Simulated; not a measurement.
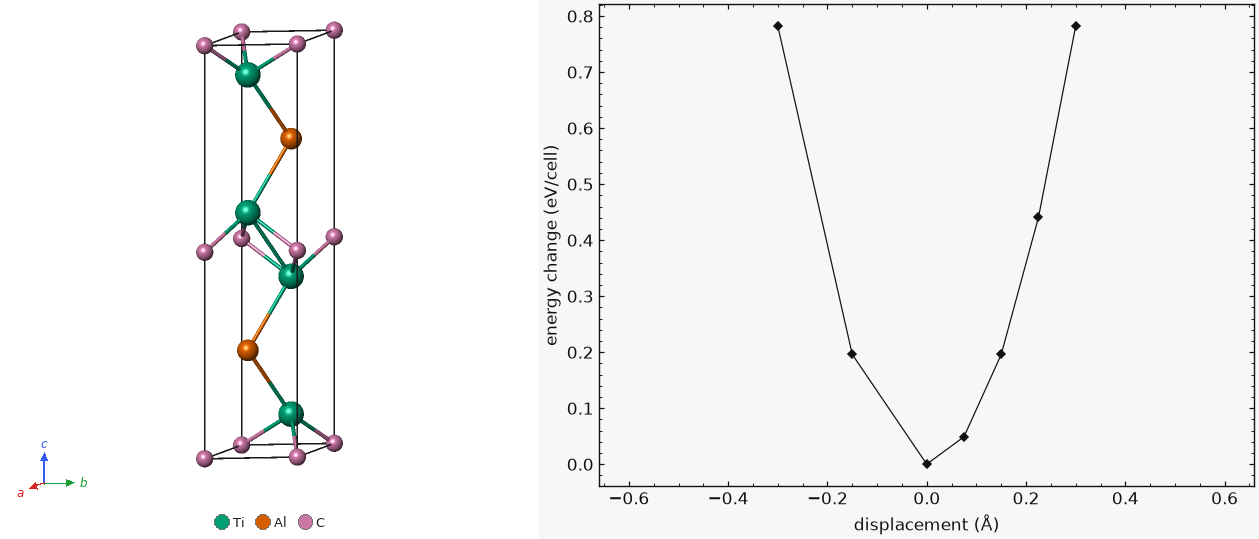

The plot gives the computed energy change against displacement for Ti₂AlC, space group P6_3/mmc (No. 194). The cell is drawn beside the plot.

Structure:
```xyz
8
Lattice="3.0379 0.0000 0.0000 -1.5190 2.6309 0.0000 0.0000 0.0000 13.6365" Properties=species:S:1:pos:R:3 pbc="T T T"
Ti    0.0000    1.7539    1.1356
Ti    1.5190    0.8770    7.9539
Ti    1.5190    0.8770   12.5009
Ti    0.0000    1.7539    5.6826
Al    0.0000    1.7539   10.2274
Al    1.5190    0.8770    3.4091
C     0.0000    0.0000    0.0000
C     0.0000    0.0000    6.8183
```

Method: one atom of a crystal moved along a line, all else fixed, by plane-wave density functional theory with PAW datasets, free energies less that of the undisturbed cell; scalar-relativistic. Level: PBEsol, no spin polarisation.

- wave cutoff: 420 eV
- k mesh: 18×18×4
- occupations: Gaussian
- smearing width: 0.15 eV
- k shift: (0, 0, 0) (mesh steps)
- start: relaxed
- moved atom: 7
- direction: (−0.5, −0.866, 0) (Cartesian unit vector)

The points at displacement −0.45, −0.15, 0.3 and 0.6 follow from computed ones by symmetry.

The points at displacement −0.600 Å, −0.450 Å, 0.375 Å, 0.450 Å, 0.525 Å and 0.600 Å are left out of the plot. What values does the calculation give there?

```csv
displacement (Å),energy change (eV/cell)
-0.600,3.06
-0.450,1.75
0.375,1.22
0.450,1.75
0.525,2.36
0.600,3.06
```

Time and hardware: 9 of the runs behind this (PBEsol single point; inputs of 8 atoms) took 6.2 to 27 s of wall time each (median 22 s), on 2 threads of AMD EPYC 9R45 (Zen 5). Launch command: `dft run input.yaml --threads 2 --pin off --max-ram 5120MiB --backend cpu --events-out ev --progress --plain --runs-dir out`. The hosts were shared with other jobs. The program was a development build.
